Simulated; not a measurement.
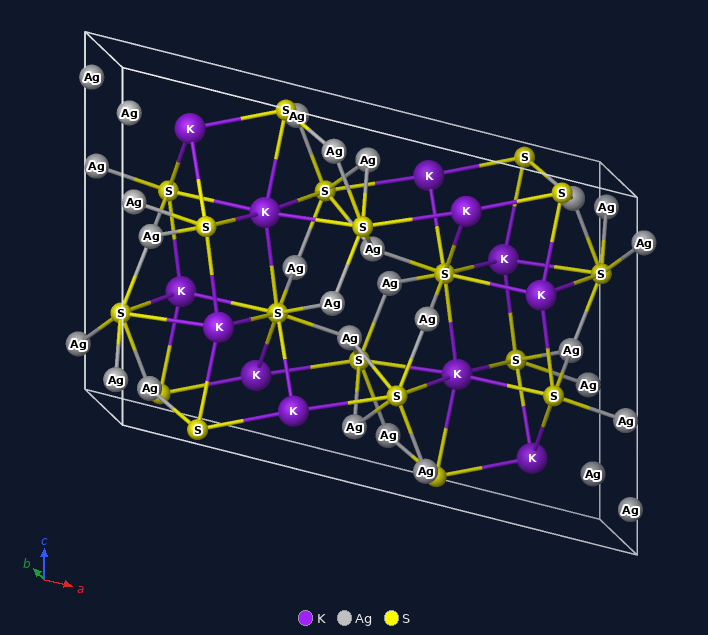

An orthographic ball-and-stick view of the structure, slightly off an axis. Atoms at the boundary of the conventional unit cell (the box) are drawn once for each face, edge or corner they touch.

K2Ag4S3, space group C2/m (No. 12), a = 17.569 Å, b = 4.266 Å, c = 11.585 Å, α = 90.00°, β = 108.24°, γ = 90.00°. The initial geometry was a structure listed in the Materials Project. Earlier steps of the study may have refined or changed the cell and positions. It was run through an electronic-structure code as a DFT input.

This one geometry was computed with an electronic-structure code (DFT, plane waves, PAW) at four levels of theory: HSE06, PBE with spin-orbit coupling, PBE and r2SCAN. It was relaxed beforehand with r2SCAN.

**How does the band gap change with the level of theory?**

PBE with spin-orbit coupling: a gap of 0.10 eV, direct; PBE: a gap of 0.11 eV, direct; r2SCAN: a gap of 0.38 eV, direct; HSE06: a gap of 0.89 eV, direct.

**Collect the results in a table.**

| level | cutoff (eV) | k-mesh of the run's cell | gap (eV) | pressure (GPa) |
| --- | --- | --- | --- | --- |
| HSE06 | 420 | 4×4×2 | 0.89 | 0.7 |
| PBE with spin-orbit coupling | 420 | 6×6×2 | 0.10 | 1.2 |
| PBE | 420 | 6×6×2 | 0.11 | 1.2 |
| r2SCAN | 500 | 6×6×2 | 0.38 | 0.0 |

Gaps are taken on the k-mesh or band path of each run.

Cost: 4 timed runs behind this (inputs of 18 atoms) took 17 s to 3.2 min of wall time each, on one NVIDIA H100 GPU, with 5 threads of AMD EPYC 7R13 (Zen 3). Among them: PBE band structure, 28 s; r2SCAN single point, 34 s; HSE06 single point, 3.2 min. Each time covers all that its run computed. The hosts were shared with other jobs. The program was a development build.
